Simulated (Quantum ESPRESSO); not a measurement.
# Electronic-structure run of BaTiO$_{3}$ (part 2 of 2)

BaTiO$_{3}$ (P4mm, 5 atoms in the cell); Kohn-Sham DFT of a periodic cell, PBE, PseudoDojo 0.5 SR PBE stringent, no spin polarisation (Quantum ESPRESSO 7.5); cutoff 1251.72 eV, 7×7×7 k-mesh, fermi-dirac of 0.05 eV. The structure derives from an entry of the Crystallography Open Database.

Geometry of the input (Å; fractional positions):
```
3.9998  0.0000  0.0000
0.0000  3.9998  0.0000
0.0000  0.0000  4.0180
Ba 0.0000  0.0000  0.0000
Ti 0.5000  0.5000  0.4900
O  0.0000  0.5000  0.5170
O  0.5000  0.0000  0.5170
O  0.5000  0.5000  0.0190
```

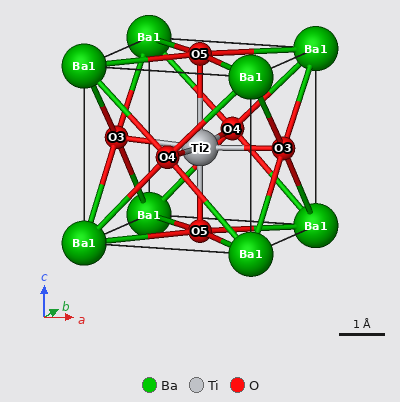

The input geometry (ball-and-stick view of the cell of the calculation, seen slightly off an axis; atoms are numbered from 1 in the order of the input). An atom can appear more than once, as a periodic image.

**What the program printed, continued**
```
   -46.1756 -22.4380 -22.4184 -22.4081 -14.3291  -6.5022  -5.8302  -5.7707
     0.5004   0.5009   0.5467   7.7216   7.9910   7.9978   8.8744   8.9297
     9.0659   9.6459   9.9213  10.0121  12.4224  12.5919  12.6663  14.4788
    14.9640  15.8334  15.8888  18.2215

          k = 0.0000 0.1429 0.1422 (  6468 PWs)   bands (ev):

   -46.1754 -22.4475 -22.4179 -22.4077 -14.3091  -6.4830  -5.8339  -5.7654
     0.4657   0.5311   0.6493   7.5288   7.7971   7.9594   8.5157   8.7359
     9.1949   9.3903   9.8086   9.8867  12.5885  12.7712  12.8896  14.6870
    15.2694  16.1356  16.2519  18.4688

          k = 0.0000 0.1429 0.2844 (  6479 PWs)   bands (ev):

   -46.1750 -22.4686 -22.4170 -22.4069 -14.2634  -6.5086  -5.7759  -5.7396
     0.5018   0.6022   0.7593   6.9034   7.5629   7.8189   8.0383   8.4251
     8.8969   9.2264   9.5935   9.7105  12.6395  13.4138  13.4297  14.7563
    16.0749  16.8533  17.1759  19.1178

          k = 0.0000 0.1429 0.4266 (  6463 PWs)   bands (ev):

   -46.1747 -22.4854 -22.4163 -22.4063 -14.2260  -6.5813  -5.7402  -5.6440
     0.5711   0.6615   0.8014   6.3784   7.4144   7.6434   7.7110   8.2821
     8.6844   9.2593   9.4447   9.4721  12.6758  13.8850  13.8930  14.7664
    16.6065  17.5275  18.1615  18.9466

          k = 0.0000 0.2857 0.0000 (  6479 PWs)   bands (ev):

   -46.1752 -22.4406 -22.4371 -22.4072 -14.2784  -6.5971  -5.8083  -5.6594
     0.5712   0.5729   0.7181   7.0141   7.8142   7.8251   8.5249   8.6614
     8.7520   9.0021   9.6444   9.7416  12.4718  13.3132  13.3249  14.4785
    15.7738  16.6774  16.8163  19.3941

          k = 0.0000 0.2857 0.1422 (  6487 PWs)   bands (ev):

   -46.1750 -22.4466 -22.4399 -22.4069 -14.2616  -6.5315  -5.8073  -5.6816
     0.5037   0.6065   0.7510   6.9390   7.5731   7.8086   8.0204   8.4765
     8.9047   9.1944   9.4880   9.6949  12.7845  13.3271  13.4043  14.7884
    16.0216  16.8757  17.1748  19.1006

          k = 0.0000 0.2857 0.2844 (  6472 PWs)   bands (ev):

   -46.1746 -22.4674 -22.4388 -22.4061 -14.2234  -6.4117  -5.8071  -5.6936
     0.4513   0.6844   0.7243   6.6973   7.0616   7.4295   7.7761   8.1193
     8.8675   9.2017   9.3448   9.8766  13.3116  13.4592  13.6978  15.0582
    16.7403  17.3764  18.0913  18.9919

          k = 0.0000 0.2857 0.4266 (  6457 PWs)   bands (ev):

   -46.1743 -22.4840 -22.4379 -22.4054 -14.1923  -6.3677  -5.7536  -5.6958
     0.4768   0.6352   0.7497   6.3099   6.7676   7.1300   7.6749   7.9357
     9.0095   9.0313   9.3343   9.9191  13.3595  13.9039  14.0354  15.1256
    17.2944  17.9500  18.8069  19.1587

          k = 0.0000 0.4286 0.0000 (  6469 PWs)   bands (ev):

   -46.1748 -22.4581 -22.4365 -22.4065 -14.2368  -6.7062  -5.7960  -5.5180
     0.6300   0.6335   0.8533   6.4720   7.6130   7.6443   8.2812   8.5020
     8.5501   8.6783   9.4623   9.5646  12.5127  13.8245  13.8531  14.4702
    16.2336  17.3972  17.8276  18.6716

          k = 0.0000 0.4286 0.1422 (  6474 PWs)   bands (ev):

   -46.1747 -22.4575 -22.4457 -22.4062 -14.2227  -6.6145  -5.7846  -5.5593
     0.5800   0.6696   0.7813   6.4344   7.4812   7.6146   7.6204   8.3849
     8.6948   9.2235   9.2754   9.4315  12.8205  13.8317  13.8862  14.7985
    16.4881  17.5638  18.1789  19.4764

          k = 0.0000 0.4286 0.2844 (  6462 PWs)   bands (ev):

   -46.1743 -22.4664 -22.4562 -22.4054 -14.1908  -6.3918  -5.7768  -5.6453
     0.4874   0.6202   0.7535   6.3454   6.8293   7.0371   7.6176   8.0326
     8.9378   9.0359   9.3015   9.9260  13.4427  13.8476  14.0465  15.1365
    17.2233  17.9658  18.8294  19.1386

          k = 0.0000 0.4286 0.4266 (  6446 PWs)   bands (ev):

   -46.1740 -22.4829 -22.4551 -22.4048 -14.1648  -6.1845  -5.7984  -5.7087
     0.4343   0.4898   0.8241   6.1663   6.4203   6.6410   7.6188   7.7655
     8.7166   9.3494   9.4704  10.1634  13.8555  13.9137  14.2668  15.2308
    17.8475  18.2896  18.5166  20.1202

          k = 0.1429 0.1429 0.0000 (  6461 PWs)   bands (ev):

   -46.1754 -22.4377 -22.4182 -22.4177 -14.3083  -6.4950  -5.8095  -5.7760
     0.4620   0.5318   0.6501   7.5292   7.8224   7.9585   8.5424   8.7506
     9.1954   9.2119   9.9070   9.9123  12.6134  12.7373  12.8332  14.7482
    15.2414  16.1850  16.2055  18.4673

          k = 0.1429 0.1429 0.1422 (  6473 PWs)   bands (ev):

   -46.1752 -22.4471 -22.4177 -22.4173 -14.2895  -6.4597  -5.8220  -5.7654
     0.4599   0.4660   0.7699   7.3366   7.7639   7.7865   8.4441   8.4598
     8.9858   9.3497   9.7783   9.8086  12.8130  12.9294  12.9375  15.2371
    15.2760  16.4590  16.5082  18.4591

          k = 0.1429 0.1429 0.2844 (  6486 PWs)   bands (ev):

   -46.1748 -22.4681 -22.4168 -22.4165 -14.2466  -6.4443  -5.7770  -5.7413
     0.4538   0.4922   0.8561   6.8283   7.4150   7.6794   8.0459   8.1651
     8.7770   9.3471   9.5895   9.6193  12.8992  13.4448  13.4770  15.2275
    16.1868  17.0841  17.3700  18.8067

          k = 0.1429 0.1429 0.4266 (  6468 PWs)   bands (ev):

   -46.1745 -22.4848 -22.4160 -22.4158 -14.2116  -6.4906  -5.7217  -5.6723
     0.4476   0.6314   0.7974   6.3558   7.2428   7.5865   7.6523   8.0377
     8.8979   9.2462   9.3881   9.4252  12.9443  13.8925  13.9263  15.2152
    16.7516  17.7164  18.2371  19.2420

          k = 0.1429 0.2857 0.0000 (  6486 PWs)   bands (ev):

   -46.1750 -22.4401 -22.4367 -22.4170 -14.2609  -6.5402  -5.7879  -5.6899
     0.4981   0.6046   0.7536   6.9347   7.5991   7.8294   8.0569   8.4522
     8.7781   9.1348   9.6017   9.7458  12.7063  13.3332  13.3991  14.8101
    16.0303  16.8995  17.1497  19.0253

          k = 0.1429 0.2857 0.1422 (  6480 PWs)   bands (ev):

   -46.1748 -22.4462 -22.4394 -22.4166 -14.2449  -6.4696  -5.7851  -5.7038
     0.4589   0.4849   0.8538   6.8495   7.4534   7.6856   8.0668   8.1585
     8.6613   9.3433   9.5460   9.6659  12.9612  13.4096  13.4480  15.2555
    16.1393  17.1159  17.3532  18.7998

          k = 0.1429 0.2857 0.2844 (  6474 PWs)   bands (ev):

   -46.1744 -22.4669 -22.4383 -22.4157 -14.2085  -6.3343  -5.7873  -5.6963
     0.3786   0.4172   0.8612   6.6332   7.0716   7.3727   7.7956   8.0464
     8.4225   9.3501   9.5432   9.8117  13.4418  13.5474  13.7436  15.6566
    16.7295  17.5802  18.0670  18.7606

          k = 0.1429 0.2857 0.4266 (  6452 PWs)   bands (ev):

   -46.1741 -22.4835 -22.4375 -22.4150 -14.1788  -6.2750  -5.7392  -5.6834
     0.3251   0.4651   0.7469   6.3058   6.8264   7.1566   7.6364   7.9318
     8.4960   9.3117   9.4706   9.8915  13.5164  13.9533  14.0784  15.7093
    17.2926  18.1176  18.6624  18.8854

          k = 0.1429 0.4286 0.0000 (  6456 PWs)   bands (ev):

   -46.1747 -22.4575 -22.4361 -22.4162 -14.2220  -6.6195  -5.7764  -5.5599
     0.5715   0.6702   0.7816   6.4309   7.4982   7.6484   7.6566   8.3062
     8.6620   9.0477   9.4040   9.5446  12.7453  13.8476  13.8750  14.8014
    16.5106  17.5747  18.1668  18.9637

          k = 0.1429 0.4286 0.1422 (  6468 PWs)   bands (ev):

   -46.1745 -22.4569 -22.4453 -22.4158 -14.2084  -6.5270  -5.7624  -5.5874
     0.4545   0.6204   0.7933   6.4008   7.3231   7.5776   7.6148   8.0371
     8.7429   9.2622   9.3590   9.4397  13.0063  13.8806  13.9129  15.2364
    16.6506  17.7540  18.2439  19.2381

          k = 0.1429 0.4286 0.2844 (  6455 PWs)   bands (ev):

   -46.1741 -22.4660 -22.4557 -22.4150 -14.1773  -6.3022  -5.7483  -5.6437
     0.3383   0.4466   0.7492   6.3324   6.9089   7.0719   7.6130   7.9680
     8.4301   9.3040   9.4710   9.8934  13.5547  13.9314  14.0866  15.7223
    17.2273  18.1308  18.6907  18.8316

          k = 0.1429 0.4286 0.4266 (  6452 PWs)   bands (ev):

   -46.1738 -22.4824 -22.4546 -22.4143 -14.1520  -6.0900  -5.7691  -5.6831
     0.3044   0.3294   0.6455   6.1664   6.5962   6.7532   7.6584   7.8334
     8.2518   9.4800   9.5881  10.1626  13.9607  13.9929  14.3090  15.8213
    17.8226  18.1677  18.6460  19.3809

          k = 0.2857 0.2857 0.0000 (  6472 PWs)   bands (ev):

   -46.1746 -22.4394 -22.4384 -22.4357 -14.2210  -6.4446  -5.7529  -5.7077
     0.4412   0.6705   0.7329   6.6952   7.1671   7.3827   7.8039   8.1455
     8.6552   9.2931   9.3091   9.9371  13.2573  13.4316  13.6993  15.0586
    16.7480  17.4067  18.0719  18.9858

          k = 0.2857 0.2857 0.1422 (  6465 PWs)   bands (ev):

   -46.1744 -22.4453 -22.4385 -22.4380 -14.2068  -6.3611  -5.7320  -5.7198
     0.3700   0.4175   0.8592   6.6335   7.1587   7.3379   7.8131   8.0607
     8.3290   9.3563   9.4734   9.8817  13.4298  13.5391  13.7412  15.6302
    16.7383  17.6008  18.0552  18.7574

          k = 0.2857 0.2857 0.2844 (  6465 PWs)   bands (ev):

   -46.1740 -22.4659 -22.4375 -22.4370 -14.1744  -6.1784  -5.7376  -5.6839
     0.2112   0.2233   0.7630   6.5428   7.0829   7.1445   7.5851   7.9569
     7.9644   9.6452   9.6653   9.8419  13.7945  13.8358  13.8678  16.6842
    16.7047  18.1070  18.1135  18.4974

          k = 0.2857 0.2857 0.4266 (  6447 PWs)   bands (ev):

   -46.1737 -22.4823 -22.4367 -22.4363 -14.1481  -6.0565  -5.7217  -5.6441
     0.0849   0.2163   0.5374   6.2800   6.9054   7.1383   7.3069   7.9339
     8.0715   9.6256   9.8076   9.9173  13.8956  14.1503  14.1813  16.6595
    17.3356  18.2993  18.3943  18.5484

          k = 0.2857 0.4286 0.0000 (  6463 PWs)   bands (ev):

   -46.1742 -22.4561 -22.4380 -22.4351 -14.1885  -6.4155  -5.7414  -5.6489
     0.4710   0.6123   0.7554   6.3381   6.8872   7.0371   7.6782   8.0006
     8.7974   9.0671   9.2952   9.9941  13.3560  13.8674  14.0443  15.0919
    17.2704  17.9886  18.8354  19.1081

          k = 0.2857 0.4286 0.1422 (  6455 PWs)   bands (ev):

   -46.1741 -22.4556 -22.4445 -22.4373 -14.1757  -6.3214  -5.7194  -5.6477
     0.3266   0.4460   0.7468   6.3280   6.9476   7.0772   7.6498   7.9485
     8.4067   9.2738   9.4016   9.9680  13.5248  13.9494  14.0817  15.6596
    17.2724  18.1434  18.7193  18.8089

          k = 0.2857 0.4286 0.2844 (  6449 PWs)   bands (ev):

   -46.1737 -22.4650 -22.4545 -22.4365 -14.1467  -6.0938  -5.6836  -5.6407
     0.0928   0.1999   0.5390   6.2989   6.9665   7.1176   7.2818   7.9325
     8.0358   9.5571   9.8162   9.9619  13.9066  14.1501  14.1870  16.6321
    17.3371  18.2668  18.3783  18.5690

          k = 0.2857 0.4286 0.4266 (  6461 PWs)   bands (ev):

   -46.1734 -22.4814 -22.4536 -22.4357 -14.1231  -5.8724  -5.6974  -5.6240
     0.0046   0.0403   0.2643   6.1406   6.6236   7.1187   7.3523   7.9218
     7.9695   9.8206   9.9054  10.1701  14.2245  14.2438  14.4062  16.8565
    17.6549  17.9066  18.2140  18.4194

          k = 0.4286 0.4286 0.0000 (  6444 PWs)   bands (ev):

   -46.1739 -22.4551 -22.4550 -22.4346 -14.1612  -6.2415  -5.7321  -5.7056
     0.4220   0.4709   0.8227   6.1627   6.4815   6.6360   7.7004   7.7442
     8.6707   9.2868   9.3952  10.2415  13.8554  13.8922  14.2773  15.1327
    17.8788  18.2877  18.5525  20.1304

          k = 0.4286 0.4286 0.1422 (  6446 PWs)   bands (ev):

   -46.1737 -22.4547 -22.4545 -22.4437 -14.1492  -6.1463  -5.7031  -5.6827
     0.2975   0.3129   0.6447   6.1654   6.6380   6.7648   7.7380   7.8153
     8.1917   9.4143   9.5117  10.2424  13.9701  13.9962  14.3164  15.7117
    17.8725  18.1740  18.6792  19.3529

          k = 0.4286 0.4286 0.2844 (  6458 PWs)   bands (ev):

   -46.1733 -22.4642 -22.4536 -22.4535 -14.1218  -5.9199  -5.6354  -5.6338
     0.0067   0.0286   0.2645   6.1435   6.6435   7.1190   7.3724   7.9172
     7.9484   9.7789   9.8374  10.2491  14.2402  14.2480  14.4080  16.7462
    17.8122  17.9723  18.1917  18.2685

          k = 0.4286 0.4286 0.4266 (  6463 PWs)   bands (ev):

   -46.1730 -22.4805 -22.4528 -22.4527 -14.0996  -5.7098  -5.6122  -5.5784
    -0.1783  -0.1686  -0.0584   6.0051   6.6240   6.6485   7.7819   7.9554
     7.9741  10.1325  10.1609  10.2533  14.4758  14.4845  14.4945  17.1318
    17.3553  17.4875  17.9518  18.1536

     the Fermi energy is    11.2969 ev

!    total energy              =    -274.85848337 Ry
     estimated scf accuracy    <          9.0E-11 Ry
     smearing contrib. (-TS)   =      -0.00000000 Ry
     internal energy E=F+TS    =    -274.85848337 Ry

     The total energy is F=E-TS. E is the sum of the following terms:
     one-electron contribution =     -71.52020366 Ry
     hartree contribution      =      59.77011568 Ry
     xc contribution           =     -56.10843493 Ry
     ewald contribution        =    -206.99996045 Ry

     convergence has been achieved in  13 iterations

     Forces acting on atoms (cartesian axes, Ry/au):

     atom    1 type  1   force =     0.00000000    0.00000000    0.00150978
     atom    2 type  2   force =     0.00000000    0.00000000   -0.00542765
     atom    3 type  3   force =     0.00000000    0.00000000   -0.00404807
     atom    4 type  3   force =     0.00000000    0.00000000   -0.00404807
     atom    5 type  3   force =     0.00000000    0.00000000    0.01201402

     Total force =     0.014452     Total SCF correction =     0.000003

     Computing stress (Cartesian axis) and pressure

          total   stress  (Ry/bohr**3)                   (kbar)     P=       20.90
   0.00012230   0.00000000   0.00000000           17.99        0.00        0.00
   0.00000000   0.00012230   0.00000000            0.00       17.99        0.00
   0.00000000   0.00000000   0.00018172            0.00        0.00       26.73

=------------------------------------------------------------------------------=
   JOB DONE.
=------------------------------------------------------------------------------=
```

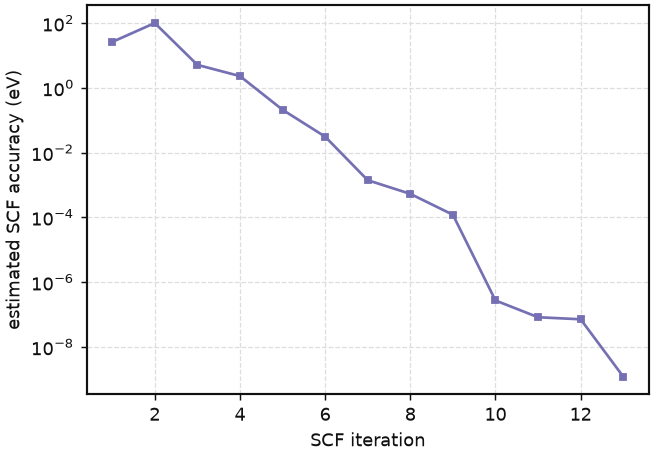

Convergence of the self-consistent field: estimated SCF accuracy against the iteration. The field takes 13 iterations in all.

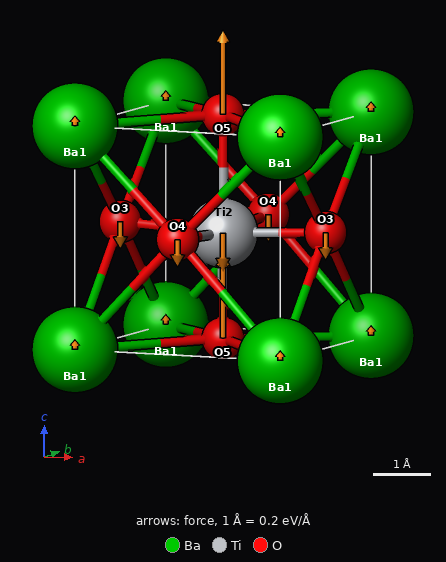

Forces on the atoms as orange arrows (ball-and-stick view of the cell of the calculation, seen slightly off an axis; atoms are numbered from 1 in the order of the input). The largest act on O5 (0.31 eV/Å); Ti2 (0.14 eV/Å); O3, O4 (0.10 eV/Å). The geometry is not a stationary point of this energy.

**Summary**

| quantity | value |
| --- | --- |
| outcome | converged |
| space group (tolerance 0.01 Å) | P4mm (99) |
| electrons treated | 40 |
| free energy | −3739.6402 eV |
| Fermi energy | 11.297 eV |
| gap on the k-point mesh | 1.94 eV |
| gap on the band path | 1.85 eV |
| pressure | 2.09 GPa |
| largest force (length of the vector) | 0.309 eV/Å |
| wall time | 4.9 min |
| peak memory | 0.23 GiB |

**Notes**

Notes on the run: eigenvalues not converged.

Hardware: one thread of AMD EPYC 7B13 (Zen 3). The host was shared with other jobs.
